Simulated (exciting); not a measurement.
## Electronic structure of MgS in real space

Input

```
<input>
  <title>MgS</title>
  <structure speciespath="./" tshift="false" cartesian="true">
    <crystal scale="1.88972612463">
      <basevect>0.000000000000 2.601650000000 2.601650000000</basevect>
      <basevect>2.601650000000 0.000000000000 2.601650000000</basevect>
      <basevect>2.601650000000 2.601650000000 0.000000000000</basevect>
    </crystal>
    <species speciesfile="S.xml" rmt="1.9">
      <atom coord="4.943318378424 4.931882818133 4.915727508108"/>
    </species>
    <species speciesfile="Mg.xml" rmt="2">
      <atom coord="0.022438476857 -0.003205496694 -0.007433605830"/>
    </species>
  </structure>
  <groundstate do="fromscratch" ngridk="6 6 6" rgkmax="6.5" gmaxvr="14" lmaxapw="10" lmaxmat="10" lmaxvr="8" xctype="GGA_PBE" stype="Methfessel-Paxton 1" swidth="0.00099958" nempty="10" ValenceRelativity="iora*" epsengy="1e-05" epspot="1e-05" maxscl="60" outputlevel="normal"/>
  <properties>
    <dos nwdos="400" winddos="-0.6 0.5" inttype="tetra" ngrdos="100" nsmdos="2" lmirep="true"/>
    <chargedensityplot>
      <plot3d>
        <box grid="19 19 19">
          <origin coord="0 0 0"/>
          <point coord="1 0 0"/>
          <point coord="0 1 0"/>
          <point coord="0 0 1"/>
        </box>
      </plot3d>
    </chargedensityplot>
    <elfplot>
      <plot3d>
        <box grid="19 19 19">
          <origin coord="0 0 0"/>
          <point coord="1 0 0"/>
          <point coord="0 1 0"/>
          <point coord="0 0 1"/>
        </box>
      </plot3d>
    </elfplot>
    <exccplot>
      <plot3d>
        <box grid="19 19 19">
          <origin coord="0 0 0"/>
          <point coord="1 0 0"/>
          <point coord="0 1 0"/>
          <point coord="0 0 1"/>
        </box>
      </plot3d>
    </exccplot>
  </properties>
</input>
```

Command:

```sh
OMP_NUM_THREADS=1 exciting_smp
```

Below, planes, directions and counts refer to the standardised cell (a = 3.68 Å, b = 3.68 Å, c = 5.20 Å, α = 90.00°, β = 90.00°, γ = 90.00°).

Space group Cm (the symbol depends on the tolerance).

Method: Kohn-Sham DFT of a periodic cell, PBE, all-electron LAPW+lo, shipped species files with second energy derivatives (exciting).

The calculation treats all electrons.

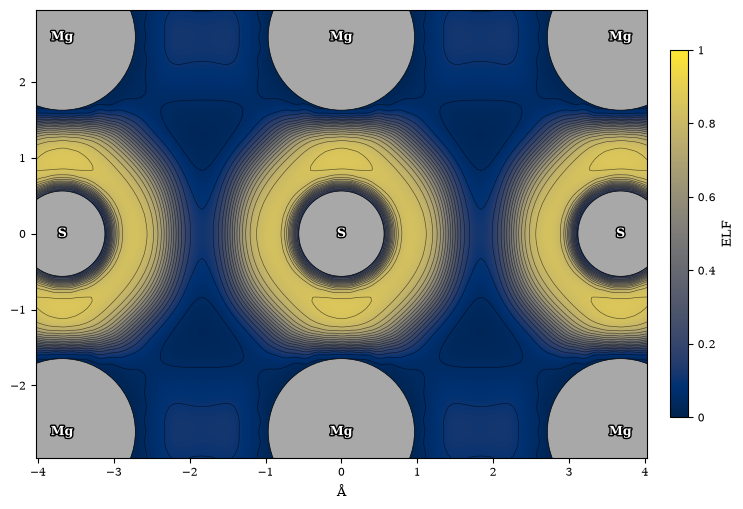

Figure 1. ELF on the (100) plane of the standardised cell. Grey discs cover the atomic cores.

**Describe what can be read from this map.**

The section cuts through S and Mg sites.
Mg–S (2.59 Å): the ELF peaks at about 0.85 in the valence shell of S, 1.0 Å from its nucleus, and falls to about 0.05 next to Mg; a closed-shell, largely ionic contact.

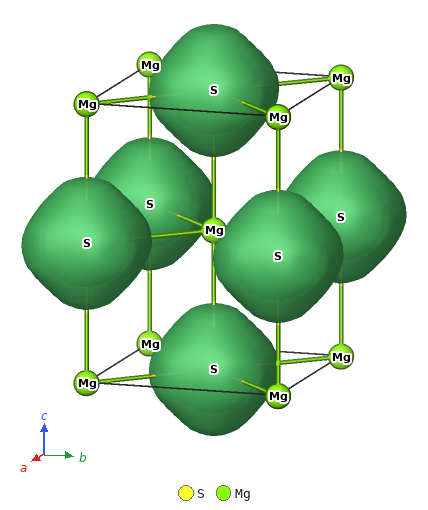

Figure 2. Isosurface of the ELF at 0.8 (green), seen slightly off an axis. Core shells and regions of very low density are left out. Sticks mark near contacts.

**Describe the localisation domains.**

The surface consists of two regions wrapped around S (the valence shell of each), counted in one cell of 4 atoms. Any copies at cell faces, edges or corners count once.

**Does the calculation give a band gap?**

It is gapped, with a Kohn–Sham gap of 2.8 eV at the computed k-points (the band edges may lie off the mesh, which would make the gap smaller).

Timing: the exciting run behind this (2 atoms in its input) took 3.6 min on one thread of Arm Neoverse V1. The host was shared with other jobs, which can slow a run.
